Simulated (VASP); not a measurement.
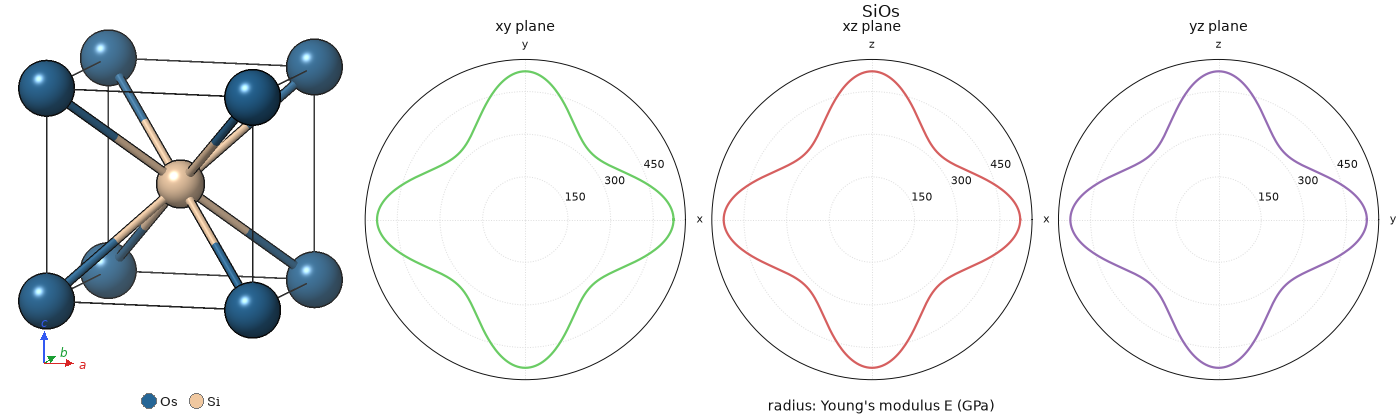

**Figure.** Young's modulus as a function of direction in the xy, xz and yz planes for SiOs, space group Pm-3m (No. 221). The cell is drawn beside the plot.

The cell shown is the relaxed one, at which the result was read.

Over all directions E runs from 293 to 521 GPa, a ratio of 1.78. E is 521 GPa along x, y and z alike, and 293 GPa along the body diagonal x + y + z. The Hill averages are K = 313 GPa and G = 143 GPa; K/G = 2.18.

How it was computed, with VASP 6.6.1: plane-wave DFT, no spin polarisation; elastic constants in Voigt order on the axes of the given cell. Level: PBEsol.

- k mesh: 7×7×7
- occupations: Fermi–Dirac
- smearing width: 0.05 eV
- potentials: VASP PAW PBE potentials, materialsproject
- wave cutoff: 600 eV
- read at: relaxed cell

Structure:
```xyz
2
Lattice="2.9406 0.0000 0.0000 0.0000 2.9406 0.0000 0.0000 0.0000 2.9406" Properties=species:S:1:pos:R:3 pbc="T T T"
Os    0.0000    0.0000    0.0000
Si    1.4703    1.4703    1.4703
```

Cost: the PBEsol elastic-constant run behind this (2 atoms in its input) took 2.2 min of wall time on one MPI rank of AMD EPYC 9R45 (Zen 5). Launch command: `mpirun -np 1 vasp_std > vasp.out`. The host was shared with other jobs.
